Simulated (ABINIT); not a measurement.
## Optical-spectrum calculation of VClO (part 2 of 3)

Continued. System: VClO (Pmmn, 6 atoms in the cell). Method: Kohn-Sham DFT of a periodic cell, LDA, PseudoDojo NC SR LDA v0.4.1 standard, spin-polarised (ABINIT 10.8.3); cutoff 952.4 eV, 8×8×4 k-mesh, fermi-dirac of 0.05 eV, collinear spins. The structure derives from an entry of the Crystallography Open Database.

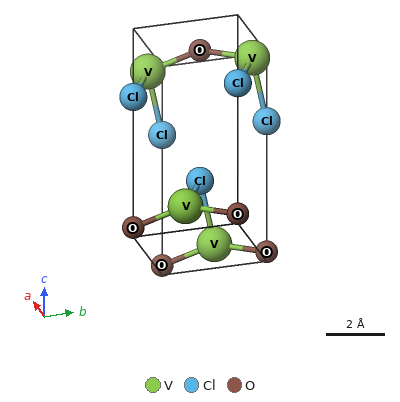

Figure 1. The structure as given in the input (ball-and-stick view of the cell of the calculation, seen at an oblique angle). An atom can appear more than once, as a periodic image.

## Log, continued
```
 cartesian forces (eV/Angstrom) at end:
    1     -0.00000000000000     0.00000000000000     0.51499547199179
    2      0.00000000000000    -0.00000000000000    -0.51499547199179
    3     -0.00000000000000    -0.00000000000000     0.45313888979045
    4     -0.00000000000000    -0.00000000000000    -0.45313888979045
    5     -0.00000000000000    -0.00000000000000    -0.03902582711022
    6     -0.00000000000000    -0.00000000000000     0.03902582711022
 frms,max,avg= 2.2902649E-01 5.1499547E-01   0.000E+00  0.000E+00  0.000E+00 e/A
 length scales=  1.889726125908  1.889726125908  1.889726125908 bohr
              =  1.000000000000  1.000000000000  1.000000000000 angstroms
 Fermi (or HOMO) energy (hartree) =   0.18223   Average Vxc (hartree)=  -0.38056
 Magnetization (Bohr magneton)=  3.99999998E+00
 Total spin up =  2.80000000E+01   Total spin down =  2.40000000E+01
 Eigenvalues (hartree) for nkpt=  32  k points, SPIN UP:
 kpt#   1, nband= 33, wtk=  0.03125, kpt=  0.0625  0.0625  0.1250 (reduced coord)
  -2.21102   -2.21013   -1.26665   -1.26400   -1.26296   -1.26044   -1.25973   -1.25807
  -0.55156   -0.50753   -0.40918   -0.40237   -0.08289   -0.06683   -0.04952   -0.04623
   0.00437    0.01861    0.03708    0.04335    0.04765    0.05634    0.06069    0.06795
   0.14382    0.15699    0.16370    0.17366    0.20060    0.21302    0.24041    0.25133
   0.25578
      occupation numbers for kpt#   1
   1.00000    1.00000    1.00000    1.00000    1.00000    1.00000    1.00000    1.00000
   1.00000    1.00000    1.00000    1.00000    1.00000    1.00000    1.00000    1.00000
   1.00000    1.00000    1.00000    1.00000    1.00000    1.00000    1.00000    1.00000
   1.00000    1.00000    0.99996    0.99066    0.00005    0.00000    0.00000    0.00000
   0.00000
 prteigrs : prtvol=0 or 1, do not print more k-points.

 Eigenvalues (hartree) for nkpt=  32  k points, SPIN DOWN:
 kpt#   1, nband= 33, wtk=  0.03125, kpt=  0.0625  0.0625  0.1250 (reduced coord)
  -2.13986   -2.13888   -1.20157   -1.19821   -1.19149   -1.18790   -1.18716   -1.18510
  -0.54853   -0.50639   -0.40785   -0.40091   -0.07117   -0.05524   -0.03908   -0.03498
   0.01258    0.02483    0.04458    0.04938    0.05178    0.06019    0.06518    0.07104
   0.21098    0.22208    0.22931    0.24682    0.25632    0.26652    0.28479    0.29080
   0.29390
      occupation numbers for kpt#   1
   1.00000    1.00000    1.00000    1.00000    1.00000    1.00000    1.00000    1.00000
   1.00000    1.00000    1.00000    1.00000    1.00000    1.00000    1.00000    1.00000
   1.00000    1.00000    1.00000    1.00000    1.00000    1.00000    1.00000    1.00000
   0.00000    0.00000    0.00000    0.00000    0.00000    0.00000    0.00000    0.00000
   0.00000
 prteigrs : prtvol=0 or 1, do not print more k-points.

--- !EnergyTerms
iteration_state     : {dtset: 1, }
comment             : Components of total free energy in Hartree
kinetic             :  9.42804413972054E+01
hartree             :  1.03302665373361E+02
xc                  : -3.98238411663715E+01
Ewald energy        : -8.87815242413801E+01
psp_core            :  4.55144495330119E+00
local_psp           : -2.86789003237031E+02
non_local_psp       : -3.08337565633367E-01
internal            : -2.13568154486549E+02
'-kT*entropy'       : -1.78850584608277E-03
total_energy        : -2.13569942992395E+02
total_energy_eV     : -5.81153420929821E+03
band_energy         : -2.64217366385541E+01
...

 Cartesian components of stress tensor (hartree/bohr^3)
  sigma(1 1)=  2.69171285E-04  sigma(3 2)=  0.00000000E+00
  sigma(2 2)=  3.11821586E-04  sigma(3 1)=  0.00000000E+00
  sigma(3 3)=  2.62814695E-04  sigma(2 1)=  0.00000000E+00

-Cartesian components of stress tensor (GPa)         [Pressure= -8.2752E+00 GPa]
- sigma(1 1)=  7.91929262E+00  sigma(3 2)=  0.00000000E+00
- sigma(2 2)=  9.17410780E+00  sigma(3 1)=  0.00000000E+00
- sigma(3 3)=  7.73227529E+00  sigma(2 1)=  0.00000000E+00

================================================================================
== DATASET  2 ==================================================================

--- !DatasetInfo
iteration_state: {dtset: 2, }
dimensions: {natom: 6, nkpt: 32, mband: 36, nsppol: 2, nspinor: 1, nspden: 2, mpw: 6605, }
cutoff_energies: {ecut:  35.0, pawecutdg:  -1.0, }
electrons: {nelect:   5.20000000E+01, charge:   0.00000000E+00, occopt:   3.00000000E+00, tsmear:   1.83746611E-03, }
meta: {optdriver: 0, ionmov: 0, optcell: 0, iscf: -3, paral_kgb: 0, }
...

 mkfilename : getden/=0, take file _DEN from output of DATASET   1.

 Exchange-correlation functional for the present dataset will be:
  LDA: Perdew-Wang 92 LSD fit to Ceperley-Alder data - ixc=7
  J.P.Perdew and Y.Wang, PRB 45, 13244 (1992)

 Real(R)+Recip(G) space primitive vectors, cartesian coordinates (Bohr,Bohr^-1):
 R(1)=  6.2360962  0.0000000  0.0000000  G(1)=  0.1603567  0.0000000  0.0000000
 R(2)=  0.0000000  7.1431648  0.0000000  G(2)=  0.0000000  0.1399940  0.0000000
 R(3)=  0.0000000  0.0000000 14.9477337  G(3)=  0.0000000  0.0000000  0.0668998
 Unit cell volume ucvol=  6.6585371E+02 bohr^3
 Angles (23,13,12)=  9.00000000E+01  9.00000000E+01  9.00000000E+01 degrees

 getcut: wavevector=  0.0000  0.0000  0.0000  ngfft=  36  40  80
         ecut(hartree)=     35.000   => boxcut(ratio)=   2.00963
--------------------------------------------------------------------------------

================================================================================

--- !BeginCycle
iteration_state: {dtset: 2, }
solver: {iscf: -3, nstep: 120, nline: 4, wfoptalg: 0, }
tolerances: {tolwfr: 1.00E-12, }
...

     iter   Etot(hartree)      deltaE(h)  residm     vres2   difmagsph maxmagsph

 SPIN UP channel
 Non-SCF case, kpt    1 (  0.06250  0.06250  0.12500), residuals and eigenvalues=
  3.74E-13  4.94E-13  5.75E-13  5.79E-13  4.72E-13  3.42E-13  7.64E-13  6.44E-13
  4.04E-13  5.60E-13  5.19E-13  5.84E-13  8.84E-13  5.84E-13  4.26E-13  7.08E-13
  2.54E-13  4.75E-13  7.95E-13  6.19E-13  8.14E-13  2.64E-13  9.86E-13  8.46E-13
  4.63E-13  7.08E-13  5.02E-13  4.36E-13  6.48E-13  3.90E-13  5.11E-13  9.70E-13
  7.01E-13  4.28E-12  5.54E-13  9.83E-13
 -2.2110E+00 -2.2101E+00 -1.2667E+00 -1.2640E+00 -1.2630E+00 -1.2604E+00
 -1.2597E+00 -1.2581E+00 -5.5156E-01 -5.0753E-01 -4.0918E-01 -4.0237E-01
 -8.2888E-02 -6.6832E-02 -4.9515E-02 -4.6227E-02  4.3706E-03  1.8610E-02
  3.7079E-02  4.3347E-02  4.7651E-02  5.6341E-02  6.0693E-02  6.7950E-02
  1.4382E-01  1.5699E-01  1.6370E-01  1.7366E-01  2.0060E-01  2.1302E-01
  2.4040E-01  2.5119E-01  2.5577E-01  2.6782E-01  3.3217E-01  3.8751E-01
 prteigrs : prtvol=0 or 1, do not print more k-points.

 SPIN DOWN channel
 Non-SCF case, kpt    1 (  0.06250  0.06250  0.12500), residuals and eigenvalues=
  3.95E-13  7.41E-13  3.25E-13  2.70E-13  2.52E-13  2.08E-13  3.65E-13  2.48E-13
  8.22E-13  2.67E-13  9.80E-13  5.51E-13  2.82E-13  7.35E-13  2.93E-13  9.77E-13
  5.40E-13  4.89E-13  4.30E-13  6.74E-13  4.46E-13  7.02E-13  3.11E-13  6.47E-13
  6.61E-13  9.54E-13  3.95E-13  3.82E-13  3.21E-13  6.22E-13  6.46E-13  8.49E-13
  1.72E-12  6.60E-12  3.65E-13  9.57E-13
 -2.1399E+00 -2.1389E+00 -1.2016E+00 -1.1982E+00 -1.1915E+00 -1.1879E+00
 -1.1872E+00 -1.1851E+00 -5.4853E-01 -5.0639E-01 -4.0785E-01 -4.0091E-01
 -7.1173E-02 -5.5245E-02 -3.9079E-02 -3.4976E-02  1.2584E-02  2.4828E-02
  4.4576E-02  4.9380E-02  5.1784E-02  6.0189E-02  6.5178E-02  7.1040E-02
  2.1098E-01  2.2208E-01  2.2931E-01  2.4682E-01  2.5632E-01  2.6652E-01
  2.8479E-01  2.9072E-01  2.9390E-01  3.0815E-01  3.4119E-01  3.9526E-01
 prteigrs : prtvol=0 or 1, do not print more k-points.

--- !ResultsGS
iteration_state: {dtset: 2, }
comment   : Summary of ground state results
lattice_vectors:
- [  6.2360962,   0.0000000,   0.0000000, ]
- [  0.0000000,   7.1431648,   0.0000000, ]
- [  0.0000000,   0.0000000,  14.9477337, ]
lattice_lengths: [   6.23610,    7.14316,   14.94773, ]
lattice_angles: [ 90.000,  90.000,  90.000, ] # degrees, (23, 13, 12)
lattice_volume:   6.6585371E+02
convergence: {deltae:  0.000E+00, res2:  0.000E+00, residm:  9.997E-13, diffor:  0.000E+00, }
etotal    :  -2.13569943E+02
entropy   :   0.00000000E+00
fermie    :   1.82227475E-01
cartesian_stress_tensor: null
pressure_GPa: null
xred      :
- [  5.0000E-01,   0.0000E+00,   8.8520E-01,  V]
- [  0.0000E+00,   5.0000E-01,   1.1480E-01,  V]
- [  0.0000E+00,   0.0000E+00,   6.7210E-01, Cl]
- [  5.0000E-01,   5.0000E-01,   3.2790E-01, Cl]
- [  0.0000E+00,   0.0000E+00,   4.5800E-02,  O]
- [  5.0000E-01,   5.0000E-01,   9.5420E-01,  O]
cartesian_forces: null
force_length_stats: {min: null, max: null, mean: null, }
...

 Integrated electronic and magnetization densities in atomic spheres:
 ------------------------------------------------------------------------------------------------------------
 Radius=ratsph(iatom), smearing ratsm=  0.0000. Diff(up-dn)=approximate z local magnetic moment.
    Atom    Radius    up_density   dn_density  Total(up+dn)  Diff(up-dn)
    1  V   2.00000     6.164412     4.459787     10.624199     1.704624
    2  V   2.00000     6.164412     4.459787     10.624199     1.704624
    3 Cl   2.00000     2.528826     2.534274      5.063100    -0.005448
    4 Cl   2.00000     2.528826     2.534274      5.063100    -0.005448
    5  O   2.00000     3.132344     3.128125      6.260469     0.004219
    6  O   2.00000     3.132344     3.128125      6.260469     0.004219
 ------------------------------------------------------------------------------------------------------------
  Sum:                23.651164    20.244374     43.895537     3.406790
 Total magnetization (from the atomic spheres):                3.406790
 Total magnetization (exact up - dn):                          4.000000

================================================================================

 ----iterations are completed or convergence reached----

 Mean square residual over all n,k,spin=   55.935E-14; max=  99.968E-14
 reduced coordinates (array xred) for    6 atoms
       0.500000000000      0.000000000000      0.885200000000
       0.000000000000      0.500000000000      0.114800000000
       0.000000000000      0.000000000000      0.672100000000
       0.500000000000      0.500000000000      0.327900000000
       0.000000000000      0.000000000000      0.045800000000
       0.500000000000      0.500000000000      0.954200000000

 cartesian coordinates (angstrom) at end:
    1      1.65000000000000     0.00000000000000     7.00193200000000
    2      0.00000000000000     1.89000000000000     0.90806800000000
    3      0.00000000000000     0.00000000000000     5.31631100000000
    4      1.65000000000000     1.89000000000000     2.59368900000000
    5      0.00000000000000     0.00000000000000     0.36227800000000
    6      1.65000000000000     1.89000000000000     7.54772200000000
 length scales=  1.889726125908  1.889726125908  1.889726125908 bohr
              =  1.000000000000  1.000000000000  1.000000000000 angstroms
 Eigenvalues (hartree) for nkpt=  32  k points, SPIN UP:
 kpt#   1, nband= 36, wtk=  0.03125, kpt=  0.0625  0.0625  0.1250 (reduced coord)
  -2.21102   -2.21013   -1.26665   -1.26400   -1.26296   -1.26044   -1.25973   -1.25807
  -0.55156   -0.50753   -0.40918   -0.40237   -0.08289   -0.06683   -0.04952   -0.04623
   0.00437    0.01861    0.03708    0.04335    0.04765    0.05634    0.06069    0.06795
   0.14382    0.15699    0.16370    0.17366    0.20060    0.21302    0.24040    0.25119
   0.25577    0.26782    0.33217    0.38751
      occupation numbers for kpt#   1
   1.00000    1.00000    1.00000    1.00000    1.00000    1.00000    1.00000    1.00000
   1.00000    1.00000    1.00000    1.00000    1.00000    1.00000    1.00000    1.00000
   1.00000    1.00000    1.00000    1.00000    1.00000    1.00000    1.00000    1.00000
   1.00000    1.00000    0.99996    0.99066    0.00005    0.00000    0.00000    0.00000
   0.00000    0.00000    0.00000    0.00000
 prteigrs : prtvol=0 or 1, do not print more k-points.

 Eigenvalues (hartree) for nkpt=  32  k points, SPIN DOWN:
 kpt#   1, nband= 36, wtk=  0.03125, kpt=  0.0625  0.0625  0.1250 (reduced coord)
  -2.13986   -2.13888   -1.20157   -1.19821   -1.19149   -1.18790   -1.18716   -1.18510
  -0.54853   -0.50639   -0.40785   -0.40091   -0.07117   -0.05524   -0.03908   -0.03498
   0.01258    0.02483    0.04458    0.04938    0.05178    0.06019    0.06518    0.07104
   0.21098    0.22208    0.22931    0.24682    0.25632    0.26652    0.28479    0.29072
   0.29390    0.30815    0.34119    0.39526
      occupation numbers for kpt#   1
   1.00000    1.00000    1.00000    1.00000    1.00000    1.00000    1.00000    1.00000
   1.00000    1.00000    1.00000    1.00000    1.00000    1.00000    1.00000    1.00000
   1.00000    1.00000    1.00000    1.00000    1.00000    1.00000    1.00000    1.00000
   0.00000    0.00000    0.00000    0.00000    0.00000    0.00000    0.00000    0.00000
   0.00000    0.00000    0.00000    0.00000
 prteigrs : prtvol=0 or 1, do not print more k-points.

--- !EnergyTerms
iteration_state     : {dtset: 2, }
comment             : Components of total free energy in Hartree
kinetic             :  9.42804413159861E+01
hartree             :  1.03302665373361E+02
xc                  : -3.98238411663715E+01
Ewald energy        : -8.87815242413801E+01
psp_core            :  4.55144495330119E+00
local_psp           : -2.86789003237031E+02
non_local_psp       : -3.08337342844012E-01
internal            : -2.13568154344979E+02
'-kT*entropy'       : -1.78850584392560E-03
total_energy        : -2.13569942850823E+02
...

--- !EnergyTermsDC
iteration_state     : {dtset: 2, }
comment             : '"Double-counting" decomposition of free energy'
band_energy         : -2.64217366520425E+01
Ewald energy        : -8.87815242413801E+01
psp_core            :  4.55144495330119E+00
xc_dc               : -1.02916338546427E+02
internal            : -2.13568154486548E+02
'-kT*entropy'       : -1.78850584392560E-03
total_energy_dc     : -2.13569942992392E+02
...

================================================================================
== DATASET  3 ==================================================================

--- !DatasetInfo
iteration_state: {dtset: 3, }
dimensions: {natom: 6, nkpt: 32, mband: 32, nsppol: 2, nspinor: 1, nspden: 2, mpw: 6605, }
cutoff_energies: {ecut:  35.0, pawecutdg:  -1.0, }
electrons: {nelect:   5.20000000E+01, charge:   0.00000000E+00, occopt:   3.00000000E+00, tsmear:   1.83746611E-03, }
meta: {optdriver: 8, wfk_task: 7, }
...

 mkfilename : getwfk/=0, take file _WFK from output of DATASET   2.

 Exchange-correlation functional for the present dataset will be:
  LDA: Perdew-Wang 92 LSD fit to Ceperley-Alder data - ixc=7
  J.P.Perdew and Y.Wang, PRB 45, 13244 (1992)

--------------------------------------------------------------------------------

 Computation of velocity matrix elements (DDK)

 Parameters extracted from the Abinit header:
    ecut:     35.0
    nkpt:    256
    mband:   36
    nsppol:  2
    nspinor: 1
    useylm:  0
    inclvkb: 2
    bmin: 1, bmax: 36
    Computing diagonal and off-diagonal matrix elements
    Between band index bmin: 1, bmax: 36

== END DATASET(S) ==============================================================
================================================================================

 -outvars: echo values of variables after computation  --------
            acell      1.8897261259E+00  1.8897261259E+00  1.8897261259E+00 Bohr
           etotal1    -2.1356994299E+02
           etotal2    -2.1356994299E+02
           etotal3     0.0000000000E+00
            fcart1    -8.4332770370E-32  1.7255589175E-30  1.0015067400E-02
                       4.2166385185E-31 -3.4511178351E-31 -1.0015067400E-02
                      -8.4332770370E-32 -3.4511178351E-31  8.8121483970E-03
                      -8.4332770370E-32 -3.4511178351E-31 -8.8121483970E-03
                      -8.4332770370E-32 -3.4511178351E-31 -7.5893150546E-04
                      -8.4332770370E-32 -3.4511178351E-31  7.5893150546E-04
            fcart3     0.0000000000E+00  0.0000000000E+00  0.0000000000E+00
                       0.0000000000E+00  0.0000000000E+00  0.0000000000E+00
                       0.0000000000E+00  0.0000000000E+00  0.0000000000E+00
                       0.0000000000E+00  0.0000000000E+00  0.0000000000E+00
                       0.0000000000E+00  0.0000000000E+00  0.0000000000E+00
                       0.0000000000E+00  0.0000000000E+00  0.0000000000E+00
            rprim      3.3000000000E+00  0.0000000000E+00  0.0000000000E+00
                       0.0000000000E+00  3.7800000000E+00  0.0000000000E+00
                       0.0000000000E+00  0.0000000000E+00  7.9100000000E+00
           strten1     2.6917128521E-04  3.1182158626E-04  2.6281469510E-04
                       0.0000000000E+00  0.0000000000E+00  0.0000000000E+00
           strten3     0.0000000000E+00  0.0000000000E+00  0.0000000000E+00
                       0.0000000000E+00  0.0000000000E+00  0.0000000000E+00
           xangst      1.6500000000E+00  0.0000000000E+00  7.0019320000E+00
                       0.0000000000E+00  1.8900000000E+00  9.0806800000E-01
                       0.0000000000E+00  0.0000000000E+00  5.3163110000E+00
                       1.6500000000E+00  1.8900000000E+00  2.5936890000E+00
                       0.0000000000E+00  0.0000000000E+00  3.6227800000E-01
                       1.6500000000E+00  1.8900000000E+00  7.5477220000E+00
             xred      5.0000000000E-01  0.0000000000E+00  8.8520000000E-01
                       0.0000000000E+00  5.0000000000E-01  1.1480000000E-01
                       0.0000000000E+00  0.0000000000E+00  6.7210000000E-01
                       5.0000000000E-01  5.0000000000E-01  3.2790000000E-01
                       0.0000000000E+00  0.0000000000E+00  4.5800000000E-02
                       5.0000000000E-01  5.0000000000E-01  9.5420000000E-01
 Calculation completed.
```

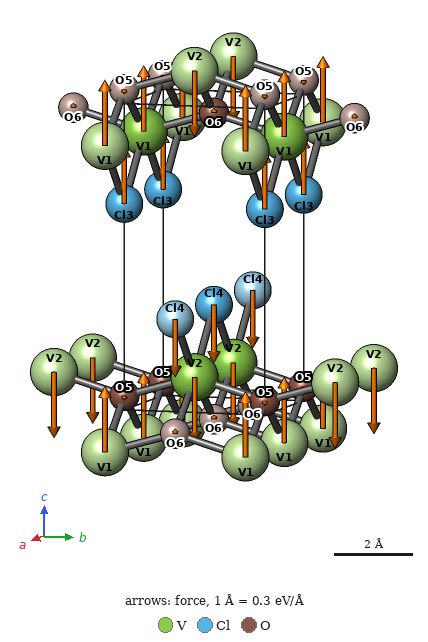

Figure 2. Forces on the atoms as orange arrows (ball-and-stick view of the cell of the calculation, seen slightly off an axis; neighbours outside the cell are drawn fainter; atoms are numbered from 1 in the order of the input). The largest act on V1, V2 (0.51 eV/Å); Cl3, Cl4 (0.45 eV/Å). The geometry is not a stationary point of this energy.

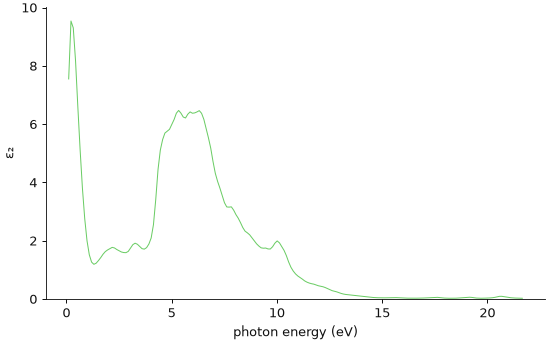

Figure 3. Imaginary part of the dielectric function (first component that the program prints). The highest peak, 9.5, lies at 0.22 eV.

The run was set up as follows.

## Input
```
# Datasets
ndtset 3

# Pseudopotentials
pp_dirpath "./"
pseudos "V.upf, Cl.upf, O.upf"

# Structure
acell 3*1.0 Angstrom
rprim
     3.3000000000     0.0000000000     0.0000000000
     0.0000000000     3.7800000000     0.0000000000
     0.0000000000     0.0000000000     7.9100000000
ntypat 3
znucl 23 17 8
natom 6
typat 1 1 2 2 3 3
chkprim 0
chksymtnons 0
tolsym 1.0e-6
xred
            1/2            0.0   0.8852000000
            0.0            1/2   0.1148000000
            0.0            0.0   0.6721000000
            1/2            1/2   0.3279000000
            0.0            0.0   0.0458000000
            1/2            1/2   0.9542000000

# Plane-wave basis
ecut 952.398519 eV

# k points
ngkpt 8 8 4
nshiftk 1
shiftk 0.5 0.5 0.5
istwfk *1

# Exchange and correlation
ixc 7

# Bands and occupations
occopt 3
tsmear 0.05 eV

# Spin
nsppol 2
spinat
     0.0000000000     0.0000000000     2.0000000000
     0.0000000000     0.0000000000     2.0000000000
     0.0000000000     0.0000000000     0.0000000000
     0.0000000000     0.0000000000     0.0000000000
     0.0000000000     0.0000000000     0.0000000000
     0.0000000000     0.0000000000     0.0000000000

# SCF cycle
nstep 80

# Output
iomode 3
prteig 0
prtebands 0

# Dataset 1: ground state
nband1 33
tolvrs1 1.0e-12
prtden1 1
prtwf1 0
kptopt1 1

# Dataset 2: empty bands at fixed density
iscf2 -3
getden2 1
nband2 36
nbdbuf2 4
tolwfr2 1.0e-12
nstep2 120
prtden2 0
kptopt2 1

# Dataset 3: wave functions and velocity matrix elements in the full zone
optdriver3 8
wfk_task3 "wfk_optics_fullbz"
getwfk3 2
nband3 32
kptopt3 1
prtevk3 1
inclvkb3 2
```

The ABINIT run behind this (6 atoms in its input) took 18 min of wall time on 4 MPI ranks of Intel Xeon Platinum 8488C (Sapphire Rapids). The host was shared with other jobs.
